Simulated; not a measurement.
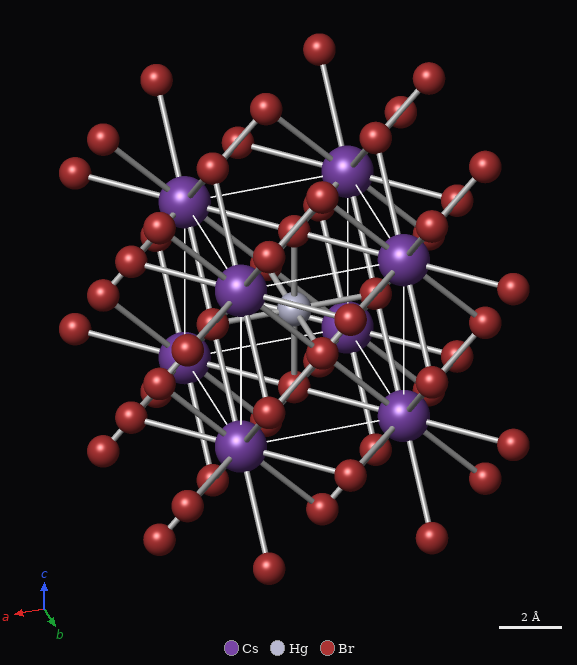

The structure above is drawn in ball-and-stick style and viewed from a general direction. The parallelepiped is the simulation cell. A few atoms beyond the faces are included.

This input was run:
```yaml
crystal:
  lattice:
    - [5.62575, 0.0, 0.0]
    - [0.0, 5.62575, 0.0]
    - [0.0, 0.0, 6.0585]
  atoms:
    - { symbol: Cs, position: [0.0, 0.0, 0.0] }
    - { symbol: Hg, position: [0.5, 0.5, 0.5] }
    - { symbol: Br, position: [0.0, 0.5, 0.5] }
    - { symbol: Br, position: [0.5, 0.0, 0.5] }
    - { symbol: Br, position: [0.5, 0.5, 0.0] }
basis:
  ecutwfc: 420
kpoints:
  mp_grid: { grid: [8, 8, 8] }
hamiltonian:
  xc: pbesol
scf:
  occupations: { method: gaussian, width: 0.15 }
output:
  forces: true
  stress: true
  eigenvalues: true
  write_density: true
  write_potential: true
  elf: true
  volumetric_format: npy
```
Run as:
```sh
dft run input.yaml --threads 1 --pin off --max-ram 2560MiB --backend cpu --events-out ev --progress --plain --runs-dir out
```

All computed values are from DFT PBEsol, scalar-relativistic, plane waves, PAW. Settings: plane-wave cutoff 420 eV, 8×8×8 k-mesh, Gaussian smearing of 0.15 eV, no spin polarisation.

Is the electronic structure metallic or gapped?

Answer. No gap: in this calculation bands cross the Fermi level.

State the hydrostatic pressure.

Answer. The computed pressure is -2.4 GPa (stretched: it would shrink). The stress isn't hydrostatic: its largest component is 2.9 GPa in size.

The structure was taken from a structure as deposited in the Crystallography Open Database. The cell was then strained or its atoms displaced on purpose. A calculation with the program used it as input.

Timing: the PBEsol single point behind this (5 atoms in its input) took 31 s on one thread of Arm Neoverse V1, with a peak memory of 0.6 GiB. The host was shared, and the program was a development build.
